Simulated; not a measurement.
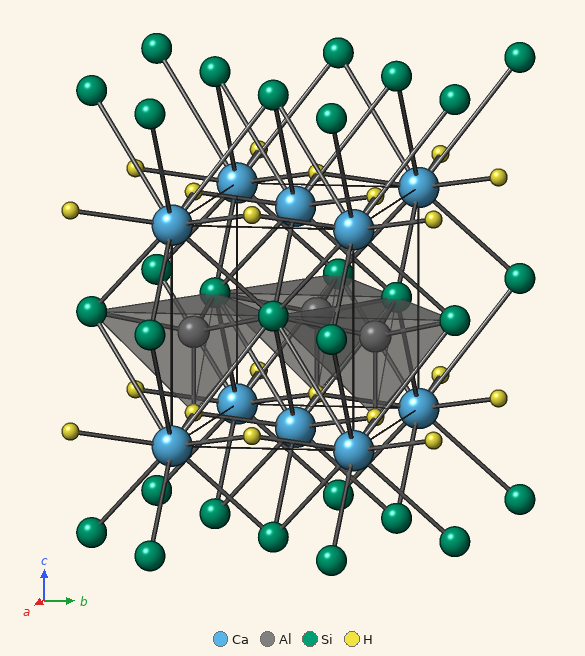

Crystal structure, polyhedral style, seen slightly off an axis. The frame is the conventional unit cell; atoms at its boundary are shown with their periodic copies. Some atoms of the next cells are drawn as well.

CaAlSiH, space group Cm (No. 8), a = 7.150 Å, b = 3.923 Å, c = 4.724 Å, α = 90.00°, β = 90.00°, γ = 90.00°. The model was built from a structure listed in the Materials Project. The cell was then strained or its atoms displaced on purpose. It was run through an electronic-structure code as a DFT input.

This one geometry was computed with an electronic-structure code (DFT, plane waves, PAW) at three levels of theory: PBE, r2SCAN and HSE06. It was relaxed with r2SCAN and then strained.

Q: How does the band gap change with the level of theory?

A: PBE: a gap of 0.42 eV, indirect; r2SCAN: a gap of 0.61 eV, indirect; HSE06: a gap of 0.85 eV, indirect.

Q: Collect the results in a table.

A:
| level | cutoff (eV) | k-mesh of the run's cell | gap (eV) | pressure (GPa) |
| --- | --- | --- | --- | --- |
| PBE | 420 | 12×12×6 | 0.42 | 4.8 |
| r2SCAN | 500 | 12×12×6 | 0.61 | 4.4 |
| HSE06 | 420 | 6×6×4 | 0.85 | 4.4 |

Gaps are taken on the k-mesh, the band path or extra points of each run.

Wall-clock times with 4 atoms in the input: PBE single point, 5.8 s; r2SCAN single point, 15 s; HSE06 single point, 39 s. They ran on 4 threads of Arm Neoverse V2. Launch command: `dft run input.yaml --threads 4 --pin off --max-ram 4608MiB --backend cpu --events-out ev --progress --plain --runs-dir out`. Each time covers all that its run computed. The hosts were shared, and the program was a development build.
